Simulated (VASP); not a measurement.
Geometry relaxation, with input and output: MoS2 (part 2 of 4)

Continued. System: MoS2 (P-3m1, 6 atoms in the cell). Method: Kohn-Sham DFT of a periodic cell, LDA, VASP PAW LDA potentials, recommended, no spin polarisation (VASP 6.6.1); cutoff 600 eV, 4×4×1 k-mesh, fermi-dirac of 0.02 eV. The structure derives from a Materials Project entry.

Geometry of the input (Å; fractional positions):
```
3.1845  0.0000  0.0000
-1.5923  2.7579  0.0000
0.0000  0.0000  21.6705
Mo 0.6667  0.3333  0.1488
Mo 0.3333  0.6667  0.8512
S  0.3333  0.6667  0.2204
S  0.6667  0.3333  0.9227
S  0.3333  0.6667  0.0773
S  0.6667  0.3333  0.7796
```

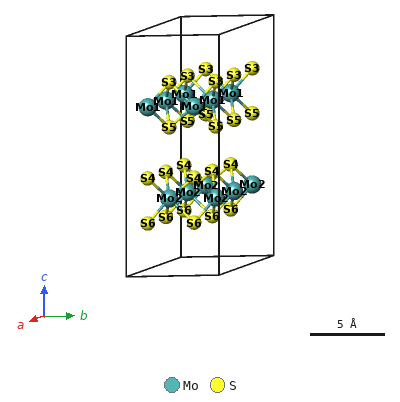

Figure 1. The structure as given in the input (ball-and-stick view of the 3 × 2 repeat of the cell, with the vacuum cut short, seen slightly off an axis; atoms are numbered from 1 in the order of the input).

**Parts of OUTCAR, continued**
```
  Cartesian coordinates                     Fractional coordinates (reciprocal lattice)
     0.078504238  0.045324443  0.000000000     0.250000000  0.000000000  0.000000000
     0.000000000  0.090648886  0.000000000     0.000000000  0.250000000  0.000000000
     0.000000000  0.000000000  0.046145608     0.000000000  0.000000000  1.000000000

  Length of vectors
     0.090648886  0.090648886  0.046145608

  Shift w.r.t. Gamma in fractional coordinates (k-lattice)
     0.000000000  0.000000000  0.000000000

 Subroutine IBZKPT returns following result:
 ===========================================

 Found      4 irreducible k-points:

 Following reciprocal coordinates:
            Coordinates               Weight
  0.000000  0.000000  0.000000      1.000000
  0.250000  0.000000  0.000000      6.000000
  0.500000  0.000000  0.000000      3.000000
  0.250000  0.250000  0.000000      6.000000
   k-points           NKPTS =      4   k-points in BZ     NKDIM =      4   number of bands    NBANDS=     31
   number of dos      NEDOS =    301   number of ions     NIONS =      6
   total plane-waves  NPLWV = 141120
   dimension x,y,z NGX =    28 NGY =   28 NGZ =  180
   dimension x,y,z NGXF=    56 NGYF=   56 NGZF=  360
   ions per type =               2   4
   NGX,Y,Z   is equivalent  to a cutoff of  14.62, 14.62, 13.81 a.u.
   NGXF,Y,Z  is equivalent  to a cutoff of  29.23, 29.23, 27.62 a.u.
 SYSTEM =  MoS2
   PREC   = accura    normal or accurate (medium, high low for compatibility)
   ISTART =      0    job   : 0-new  1-cont  2-samecut
   ICHARG =      2    charge: 1-file 2-atom 10-const
   ISPIN  =      1    spin polarized calculation?
   LNONCOLLINEAR =      F non collinear calculations
   LSORBIT =      F    spin-orbit coupling
   LASPH  =      T    aspherical Exc in radial PAW
   ENCUT  =  600.0 eV  44.10 Ry    6.64 a.u.   6.36  6.36 43.28*2*pi/ulx,y,z
   NELM   =    100;   NELMIN=  2; NELMDL= -5     # of ELM steps
   EDIFF  = 0.1E-06   stopping-criterion for ELM
   LREAL  =      F    real-space projection
   EDIFFG = -.5E-01   stopping-criterion for IOM
   NSW    =     80    number of steps for IOM
   IBRION =      2    ionic relax: 0-MD 1-quasi-New 2-CG
   NFREE  =      1    steps in history (QN), initial steepest desc. (CG)
   ISIF   =      8    stress and relaxation
   ISYM   =      2    0-nonsym 1-usesym 2-fastsym
   POTIM  = 0.5000    time-step for ionic-motion
   TEBEG  =    0.0;   TEEND  =   0.0 temperature during run
   PSTRESS=    0.0 pullay stress
   NELECT =      52.0000    total number of electrons
   NUPDOWN=      -1.0000    fix difference up-down
   EMIN   =  10.00;   EMAX   =-10.00  energy-range for DOS
   EFERMI =   0.00;   METHOD = LEGACY
   ISMEAR =    -1;   SIGMA  =   0.02  broadening in eV -4-tet -1-fermi 0-gaus
   EFERMI_NEDOS =   21; number of points for ismear=-14 and -15
   IALGO  =     38    algorithm
   IMIX   =      4    mixing-type and parameters
     AMIX     =   0.40;   BMIX     =  1.00
     AMIX_MAG =   1.60;   BMIX_MAG =  1.00
  volume/ion in A,a.u.               =      31.72       214.06
  Fermi-wavevector in a.u.,A,eV,Ry     =   1.062294  2.007444 15.353737  1.128468
  Thomas-Fermi vector in A             =   2.197739
   LORBIT       =      0    0 simple, 1 ext, 2 COOP (PROOUT), +10 PAW based schemes
   GGA     = CA    functional components
   LHFCALC =     F    Hartree Fock is set to
   AEXX    =    0.0000 exact exchange contribution
   IVDW    =     0    specifies the selected vdW correction
   LEPSILON=     F    determine dielectric tensor
   LRPA    =     F    only Hartree local field effects (RPA)
 conjugate gradient relaxation of ions
 non-spin polarized calculation
  energy-cutoff  :      600.00
  volume of cell :      190.32
 maximum number of plane-waves:      6375
 NGX is ok and might be reduce to    28
   NGX = 13   NGY = 13   NGZ = 87

--------------------------------------- Ionic step        1  -------------------------------------------

 number of electron      51.9999999 magnetization

 Free energy of the ion-electron system (eV)
  ---------------------------------------------------
  ext. energy  EPLUGINS =         0.00000000
  ---------------------------------------------------
  free energy    TOTEN  =       -48.85305026 eV

  energy without entropy =      -48.85305026  energy(sigma->0) =      -48.85305026

------------------------ aborting loop because EDIFF is reached ----------------------------------------

  FORCE on cell =-STRESS in cart. coord.  units (eV):
  Direction    XX          YY          ZZ          XY          YZ          ZX
  --------------------------------------------------------------------------------------
  -------------------------------------------------------------------------------------
  Total       -4.7448680     -4.7448680     -2.7652424      0.0000000      0.0000000     -0.0000000
  in kB      -39.9429968    -39.9429966    -23.2782172      0.0000000      0.0000000     -0.0000000
  external PRESSURE =     -34.3880702 kB  Pullay stress =       0.0000000 kB

 VOLUME and BASIS-vectors are now :
 -----------------------------------------------------------------------------
  energy-cutoff  :      600.00
  volume of cell :      190.32
      direct lattice vectors                 reciprocal lattice vectors
     3.184541460  0.000000000  0.000000000     0.314016951  0.181297772  0.000000000
    -1.592270730  2.757893800  0.000000000     0.000000000  0.362595543  0.000000000
     0.000000000  0.000000000 21.670534720     0.000000000  0.000000000  0.046145608

 POSITION                                       TOTAL-FORCE (eV/Angst)
 -----------------------------------------------------------------------------------
      1.59227      0.91930      3.22544        -0.000000      0.000000     -0.002137
     -0.00000      1.83860     18.44510         0.000000     -0.000000      0.002137
     -0.00000      1.83860      4.77564         0.000000     -0.000000     -0.391489
      1.59227      0.91930     19.99646         0.000000      0.000000     -0.304923
     -0.00000      1.83860      1.67407        -0.000000     -0.000000      0.304923
      1.59227      0.91930     16.89490        -0.000000      0.000000      0.391489
 -----------------------------------------------------------------------------------
    total drift:                                0.000000      0.000000     -0.000000

  FREE ENERGIE OF THE ION-ELECTRON SYSTEM (eV)
  ---------------------------------------------------
  free  energy   TOTEN  =       -48.8530502553 eV

  energy  without entropy=      -48.8530502552  energy(sigma->0) =      -48.85305026

--------------------------------------- Ionic step        2  -------------------------------------------

 number of electron      52.0000006 magnetization

------------------------ aborting loop because EDIFF is reached ----------------------------------------

  FORCE on cell =-STRESS in cart. coord.  units (eV):
  Direction    XX          YY          ZZ          XY          YZ          ZX
  --------------------------------------------------------------------------------------
  -------------------------------------------------------------------------------------
  Total        6.6691551      6.6691550     10.8213129      0.0000000      0.0000000      0.0000000
  in kB       62.0582152     62.0582150    100.6951193      0.0000000      0.0000000      0.0000000
  external PRESSURE =      74.9371832 kB  Pullay stress =       0.0000000 kB

 VOLUME and BASIS-vectors are now :
 -----------------------------------------------------------------------------
  energy-cutoff  :      600.00
  volume of cell :      172.18
      direct lattice vectors                 reciprocal lattice vectors
     3.079944721  0.000000000  0.000000000     0.324681152  0.187454751  0.000000000
    -1.539972360  2.667310367  0.000000000     0.000000000  0.374909502  0.000000000
     0.000000000  0.000000000 20.958762775     0.000000000  0.000000000  0.047712740

 POSITION                                       TOTAL-FORCE (eV/Angst)
 -----------------------------------------------------------------------------------
      1.53997      0.88910      3.11940        -0.000000      0.000000     -0.077662
     -0.00000      1.77821     17.83937         0.000000     -0.000000      0.077662
     -0.00000      1.77821      4.60051        -0.000000      0.000000      1.906599
      1.53997      0.88910     19.32545         0.000000     -0.000000      1.902471
     -0.00000      1.77821      1.63331        -0.000000      0.000000     -1.902471
      1.53997      0.88910     16.35825         0.000000     -0.000000     -1.906599
 -----------------------------------------------------------------------------------
    total drift:                                0.000000     -0.000000      0.000000

  FREE ENERGIE OF THE ION-ELECTRON SYSTEM (eV)
  ---------------------------------------------------
  free  energy   TOTEN  =       -48.6329693215 eV

  energy  without entropy=      -48.6329693215  energy(sigma->0) =      -48.63296932

--------------------------------------- Ionic step        3  -------------------------------------------

 number of electron      51.9999995 magnetization

------------------------ aborting loop because EDIFF is reached ----------------------------------------

  FORCE on cell =-STRESS in cart. coord.  units (eV):
  Direction    XX          YY          ZZ          XY          YZ          ZX
  --------------------------------------------------------------------------------------
  -------------------------------------------------------------------------------------
  Total       -1.2185802     -1.2185802      1.4753992      0.0000000      0.0000000      0.0000000
  in kB      -10.6138414    -10.6138414     12.8507367      0.0000000      0.0000000      0.0000000
  external PRESSURE =      -2.7923154 kB  Pullay stress =       0.0000000 kB

 VOLUME and BASIS-vectors are now :
 -----------------------------------------------------------------------------
  energy-cutoff  :      600.00
  volume of cell :      183.95
      direct lattice vectors                 reciprocal lattice vectors
     3.148566819  0.000000000  0.000000000     0.317604821  0.183369229  0.000000000
    -1.574283410  2.726738847  0.000000000     0.000000000  0.366738458  0.000000000
     0.000000000  0.000000000 21.425730340     0.000000000  0.000000000  0.046672855

 POSITION                                       TOTAL-FORCE (eV/Angst)
 -----------------------------------------------------------------------------------
      1.57428      0.90891      3.18897        -0.000000      0.000000     -0.022480
     -0.00000      1.81783     18.23676         0.000000     -0.000000      0.022480
     -0.00000      1.81783      4.71568        -0.000000      0.000000      0.303359
      1.57428      0.90891     19.76589         0.000000     -0.000000      0.365085
     -0.00000      1.81783      1.65984         0.000000      0.000000     -0.365085
      1.57428      0.90891     16.71005         0.000000     -0.000000     -0.303359
 -----------------------------------------------------------------------------------
    total drift:                                0.000000     -0.000000     -0.000000

  FREE ENERGIE OF THE ION-ELECTRON SYSTEM (eV)
  ---------------------------------------------------
  free  energy   TOTEN  =       -48.9294668901 eV

  energy  without entropy=      -48.9294668901  energy(sigma->0) =      -48.92946689

--------------------------------------- Ionic step        4  -------------------------------------------

 number of electron      51.9999995 magnetization

------------------------ aborting loop because EDIFF is reached ----------------------------------------

  FORCE on cell =-STRESS in cart. coord.  units (eV):
  Direction    XX          YY          ZZ          XY          YZ          ZX
  --------------------------------------------------------------------------------------
  -------------------------------------------------------------------------------------
  Total       -1.1434234     -1.1434234      1.5659038      0.0000000      0.0000000      0.0000000
  in kB       -9.9660557     -9.9660557     13.6483867      0.0000000      0.0000000      0.0000000
  external PRESSURE =      -2.0945749 kB  Pullay stress =       0.0000000 kB

 VOLUME and BASIS-vectors are now :
 -----------------------------------------------------------------------------
  energy-cutoff  :      600.00
  volume of cell :      183.82
      direct lattice vectors                 reciprocal lattice vectors
     3.147847326  0.000000000  0.000000000     0.317677415  0.183411141  0.000000000
    -1.573923663  2.726115748  0.000000000     0.000000000  0.366822282  0.000000000
     0.000000000  0.000000000 21.420834249     0.000000000  0.000000000  0.046683523

 POSITION                                       TOTAL-FORCE (eV/Angst)
 -----------------------------------------------------------------------------------
      1.57392      0.90871      3.18824        -0.000000     -0.000000     -0.022977
     -0.00000      1.81741     18.23260         0.000000      0.000000      0.022977
     -0.00000      1.81741      4.71447        -0.000000      0.000000      0.318279
      1.57392      0.90871     19.76128         0.000000     -0.000000      0.379433
     -0.00000      1.81741      1.65956        -0.000000      0.000000     -0.379433
      1.57392      0.90871     16.70636         0.000000     -0.000000     -0.318279
 -----------------------------------------------------------------------------------
    total drift:                               -0.000000     -0.000000      0.000000

  FREE ENERGIE OF THE ION-ELECTRON SYSTEM (eV)
  ---------------------------------------------------
  free  energy   TOTEN  =       -48.9295021725 eV

  energy  without entropy=      -48.9295021725  energy(sigma->0) =      -48.92950217

--------------------------------------- Ionic step        5  -------------------------------------------

 number of electron      51.9999999 magnetization

------------------------ aborting loop because EDIFF is reached ----------------------------------------

  FORCE on cell =-STRESS in cart. coord.  units (eV):
  Direction    XX          YY          ZZ          XY          YZ          ZX
  --------------------------------------------------------------------------------------
  -------------------------------------------------------------------------------------
  Total       -0.7209197     -0.7209197      0.9309973     -0.0000000      0.0000000     -0.0000000
  in kB       -6.3467421     -6.3467421      8.1961964     -0.0000000      0.0000000     -0.0000000
  external PRESSURE =      -1.4990959 kB  Pullay stress =       0.0000000 kB

 VOLUME and BASIS-vectors are now :
 -----------------------------------------------------------------------------
  energy-cutoff  :      600.00
  volume of cell :      181.99
      direct lattice vectors                 reciprocal lattice vectors
     3.137360549  0.000000000  0.000000000     0.318739266  0.184024202  0.000000000
    -1.568680275  2.717033933  0.000000000     0.000000000  0.368048403  0.000000000
     0.000000000  0.000000000 21.349472620     0.000000000  0.000000000  0.046839565

 POSITION                                       TOTAL-FORCE (eV/Angst)
 -----------------------------------------------------------------------------------
      1.56868      0.90568      3.17665        -0.000000      0.000000     -0.033651
     -0.00000      1.81136     18.17282         0.000000      0.000000      0.033651
     -0.00000      1.81136      4.71114        -0.000000      0.000000      0.216732
      1.56868      0.90568     19.71058        -0.000000     -0.000000      0.265404
     -0.00000      1.81136      1.63889         0.000000      0.000000     -0.265404
      1.56868      0.90568     16.63833         0.000000     -0.000000     -0.216732
 -----------------------------------------------------------------------------------
    total drift:                               -0.000000      0.000000     -0.000000

  FREE ENERGIE OF THE ION-ELECTRON SYSTEM (eV)
  ---------------------------------------------------
  free  energy   TOTEN  =       -48.9480211867 eV
```

The LDA cell relaxation behind this (6 atoms in its input) took 5 min on one MPI rank of Intel Xeon Platinum 8259CL (Skylake/Cascade Lake). The command was `mpirun -np 1 vasp_std > vasp.out`. The host was shared with other jobs, which can slow a run.
